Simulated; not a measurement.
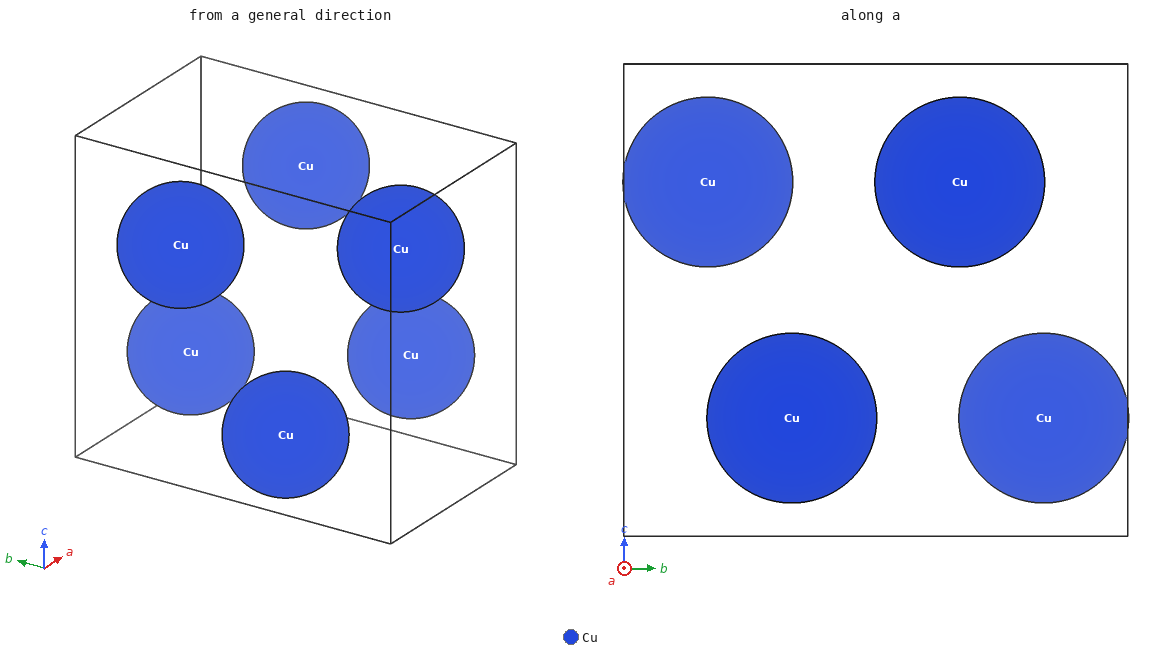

Shown here is a spheres-only view of the crystal, taken from a general direction and along the a axis. Lines trace the edges of the conventional unit cell.

Cell constants: a = 2.65 Å, b = 4.39 Å, c = 4.11 Å, α = 90.00°, β = 90.00°, γ = 90.00°.

Question: How many atoms count towards one cell?

Answer: 4 (copper), counting shared atoms by their share.

Question: Give the crystal system and centring.

Answer: Base-centred orthorhombic.

Question: Determine the space group.

Answer: Cmcm (No. 63), with Cu on 4c.

The structure comes from a structure listed in the Materials Project. The cell was then strained or its atoms displaced on purpose. It was run through an electronic-structure code as a DFT input.

At this level of theory the run's own cell isn't at rest (stretched, at -8 GPa), so its distances can differ from those at equilibrium, the more so the softer the solid.

Cost: the PBEsol single point behind this (2 atoms in its input) needed 26 s of wall time on one thread of Intel Xeon Platinum 8259CL (Skylake/Cascade Lake), with a peak memory of 0.77 GiB. The host was shared with other jobs. The program was a development build.
